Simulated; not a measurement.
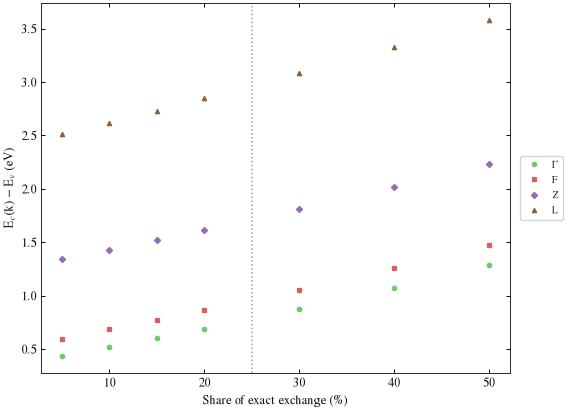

Lowest conduction level at each named k point, counted from the valence-band top at Γ. In reduced coordinates of the cell that was run, F is (0.5, 0.5, 0), Z is (0.5, 0.5, 0.5) and L is (0.5, 0, 0). One run is left out (dotted line).

System: TlBiS₂, space group R-3m (No. 166), 4 atoms in the primitive cell; a = 4.104 Å, c = 21.872 Å (hexagonal axes). The share of short-range exact exchange is varied in a hybrid of HSE form (ω = 0.2 Å⁻¹). Computed with an electronic-structure code: built-in PAW, no spin polarisation, no spin-orbit coupling, 4×4×4 k mesh, 420 eV cutoff, Fermi-Dirac smearing of 0.05 eV.

```
exact exchange  Γ (eV)  F (eV)  Z (eV)  L (eV)
           5 %    0.43    0.60    1.34    2.51
          10 %    0.51    0.68    1.43    2.62
          15 %    0.60    0.77    1.52    2.73
          20 %    0.69    0.86    1.61    2.85
          30 %    0.87    1.05    1.81    3.08
          40 %    1.07    1.26    2.02    3.33
          50 %    1.29    1.47    2.23    3.58
```

Q: Fill in the row for 25 %.

A: Fits through the other points give 0.78 eV at Γ (a parabola), 0.96 eV at F (a parabola), 1.71 eV at Z (a parabola) and 2.97 eV at L (a straight line). The run itself gives 0.78, 0.96, 1.71 and 2.96 eV, within 0.01 eV of the estimates.

Q: Which of these conduction levels is lowest, and does that change?

A: The lowest is the one at Γ, over the whole range, so among these points the gap stays direct.

The k mesh is coarse, so the values aren't converged, least of all with exact exchange. The PAW data sets were made with another functional. Spin-orbit coupling is left out, which matters for Bi and Tl. Shares of exact exchange of 40 % or more usually overstate gaps.

Cost: 8 timed runs behind this (inputs of 4 atoms) needed 35 to 69 s of wall time each (median 48 s), on 2 threads of Arm Neoverse V2 or Intel Xeon Platinum 8259CL (Skylake/Cascade Lake). Launch command: `dft run input.yaml --threads 2 --pin off --max-ram 5632MiB --backend cpu --events-out ev --progress --plain --runs-dir out`. The hosts were shared with other jobs. The program was a development build.
